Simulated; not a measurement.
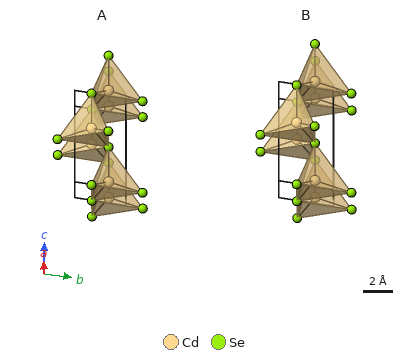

Two geometries of crystalline CdSe (a generated structure, set up in P6_3mc) (coarse preliminary run), drawn at one scale. One is the start of a relaxation, the other its converged end. Style: polyhedral. Shown: the cell of the calculation, repeated 2 × 1 × 1 with one cell outlined, from a free direction.

Theory: DFT PBE, scalar-relativistic, plane waves, PAW. Set-up: plane-wave cutoff 420 eV; k-point mesh 6 × 6 × 4; occupations gaussian; smearing width 0.1 eV; no spin polarisation; cell and atoms relaxed; force threshold 0.05 eV/Å; at most 60 steps.

Which of the two is the end point?

Answer. Structure B is the relaxed one. Case: O → Se, Zn → Cd on all its sites, cell and atoms relaxed. Over 3 accepted moves (4 points after the start) the energy falls by 0.944 eV per cell of the calculation. Largest force component: 0.034 eV/Å at the start, 0.0014 eV/Å at the end. Pressure: 15.98 GPa at the start and −0.13 GPa at the end. The SCF was repeated once at an unchanged geometry on a basis and grid sized afresh for the cell, which shifted the energy by 4.3 meV per cell of the calculation at most. The largest moves relative to the cell, 0.012 Å, are those of Cd and Se atoms. Largest moves by element: Se 0.012 Å, Cd 0.012 Å. The volume changes by +24.5 %, with a = b 4.093 → 4.387 Å (+7.2 %), c 6.607 → 7.161 Å (+8.4 %). Among the contacts that change: Cd–Se 2.495 → 2.685 Å. The space group stays P6_3mc (No. 186).

The PBE cell relaxation behind this (4 atoms in its input) took 31 s of wall time on one thread (processor not recorded). The program was a development build.
